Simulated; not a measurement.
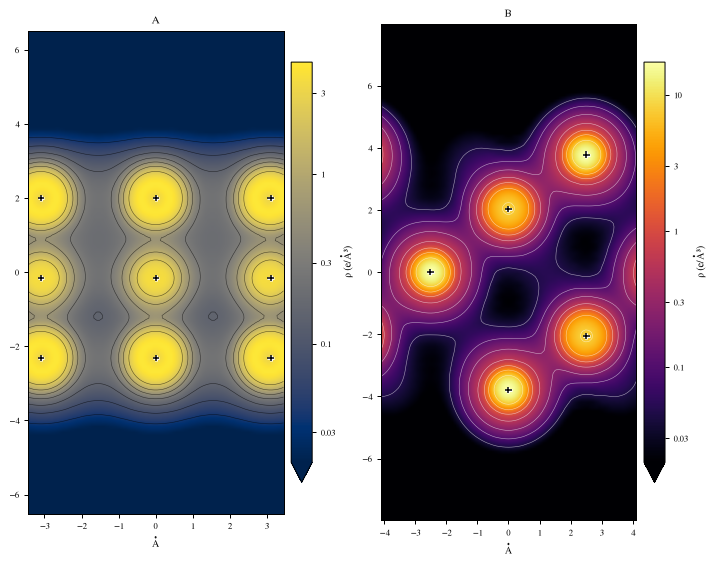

The valence electron density of 2 systems, each on a plane through atoms (crosses mark nuclei in the plane).

Theory: DFT PBE+D3(BJ), scalar-relativistic, plane waves, PAW.

System 1: TaN (slab), the (100) plane of the calculation cell, a cut from vacuum to vacuum. Relaxed with some atoms or directions held in place (force components of up to 0.9 eV/Å remain).

System 2: Bi2Te3 (slab), the (110) plane of the calculation cell, a cut from vacuum to vacuum. 

Match each panel to its system.

Panel A is system 1, TaN: the plane holds Ta and N. Ta–N (2.16 Å): ρ at the midpoint is about 0.63 e/Å³. Panel B is system 2, Bi2Te3: the plane holds Te and Bi. Bi–Te (3.06 Å): the density is about 0.29 e/Å³ at the midpoint.

Timing: of two timed runs behind this (inputs of 5 to 24 atoms), the shorter needed 27 s of wall time and the longer 57 s, on 4 threads of Arm Neoverse V1. The hosts were shared, and the program was a development build.
